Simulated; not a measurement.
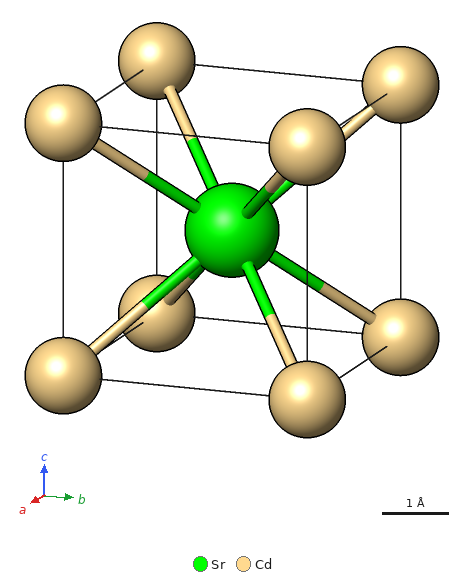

Lattice vibrations of crystalline SrCd, space group Pm-3m (No. 221), at the zone centre. Style: ball-and-stick. Shown: the cell of the calculation, slightly off an axis.

These are results of DFT PBEsol, scalar-relativistic, plane waves, PAW, not measurements. Settings: plane-wave cutoff 420 eV; k-point mesh 10 × 10 × 10; occupations fermi dirac; smearing width 0.15 eV; no spin polarisation.

The frequencies depend somewhat on the k-mesh and the smearing.

### List the optical modes.

The calculation's cell holds 2 atoms, so there are 3 optical modes, in 1 level. The optical modes span T₁u. No level is unstable.

```
level  symmetry  frequency (cm⁻¹)         activity
    1       T₁u               105  infrared-active
```

In this calculation the crystal has no gap, so free carriers would screen its infrared response.

The displacement patterns (one member of each degenerate set):

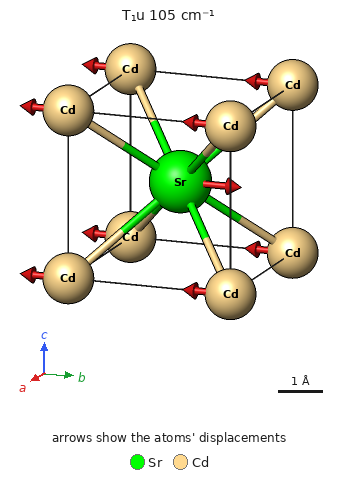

A run of the PBEsol phonon calculation behind this needed 48 s on one thread of Arm Neoverse V1, with a peak memory of 0.64 GiB. Launch command: `dft run input.yaml --threads 1 --pin off --max-ram 3072MiB --backend cpu --events-out ev --progress --plain --runs-dir out`. The host was shared, so the time is rough. The program was a development build.
